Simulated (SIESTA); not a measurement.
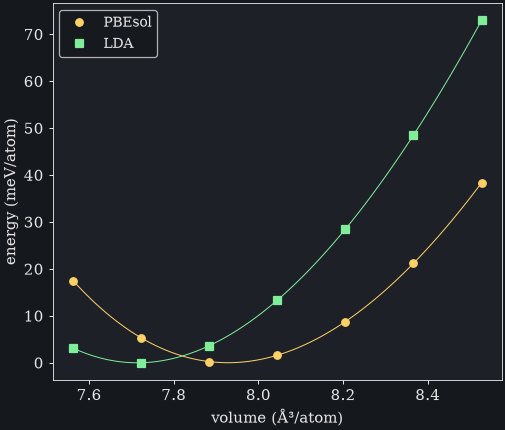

The picture above shows the energy against volume, with one curve for each functional, for SiO₂ (space group P4_2/mnm).

Calculation (SIESTA 5.4.2): DFT in numerical atomic orbitals with pseudopotentials, no spin polarisation; energies at scaled volumes of the given cell, shape and fractions fixed, counted from the fit's minimum, third-order Birch-Murnaghan fit. All runs: no spin polarisation.

k mesh 4×4×8; occupations Fermi–Dirac; smearing width 0.05 eV; potentials PseudoDojo 0.4 standard, converted to PSML, two zetas on semicore shells.

### Order the curves by fitted equilibrium volume, smallest first.

LDA 7.714, PBEsol 7.928 Å³/atom.

### Order the curves by fitted bulk modulus, smallest first.

PBEsol 306.7, LDA 324.7 GPa.

Caveats: mulliken charges mean little with such far-reaching orbitals; the atomic fractions, and in a volume scan the shape, are frozen while scaling, which makes layered, chain and framework solids too stiff.

Timing: 16 timed runs behind this (inputs of 6 atoms) took 1.9 to 35 min of wall time each (median 4.5 min), on one thread of Arm Neoverse V1 or Intel Xeon at 2.5 GHz (Skylake/Cascade Lake). The hosts were shared with other jobs, which can slow a run.
